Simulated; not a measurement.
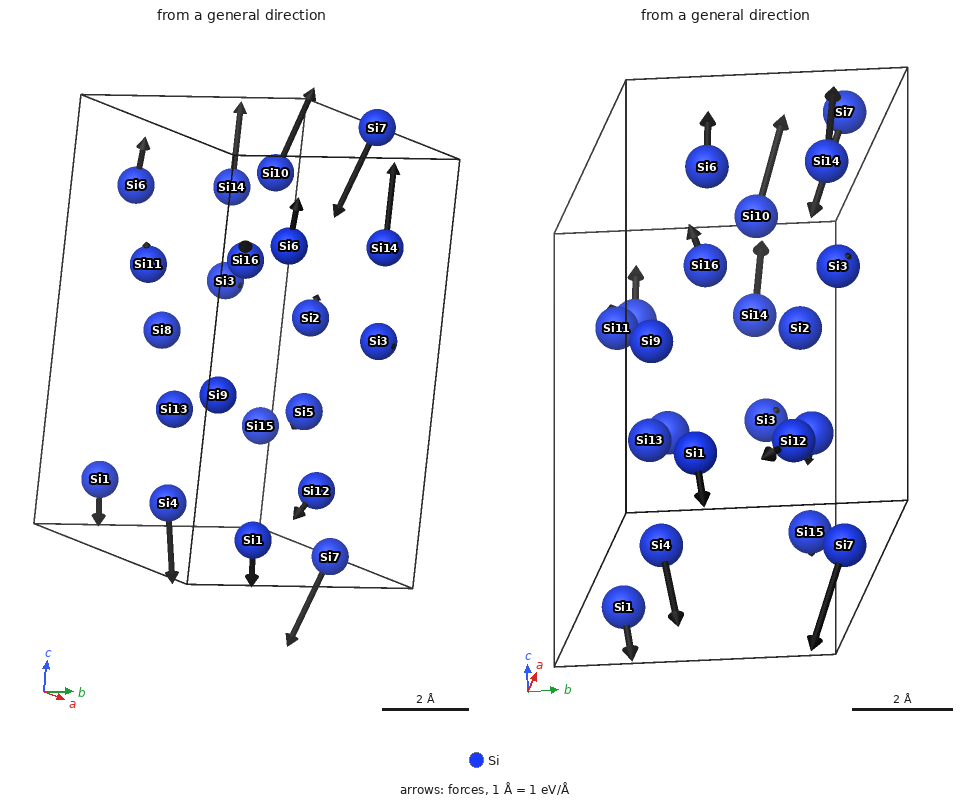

The figure gives a spheres-only picture of the atoms, viewed from two general directions. The lines enclose the simulation cell; boundary atoms appear with their images. The arrows are the computed forces on the atoms.

System: Si. Run with DFT r2SCAN, scalar-relativistic, plane waves, PAW and these settings: a cutoff energy of 500 eV, a 7×7×4 grid in reciprocal space, Gaussian smearing of 0.15 eV, no spin polarisation.

### Are the atoms in equilibrium?

No. The atoms still feel forces of up to about 2 eV/Å, far above a usual threshold of 0.01 to 0.03 eV/Å.

The structure comes from a structure listed in the Materials Project. The crystal was then opened or pressed together across a cut. It was the input of a calculation with the program.

Time and hardware: the r2SCAN single point behind this (16 atoms in its input) took 2.7 min on 2 threads of Arm Neoverse V1, with a peak memory of 2 GiB. The host was shared, so the time is rough. The program was a development build.
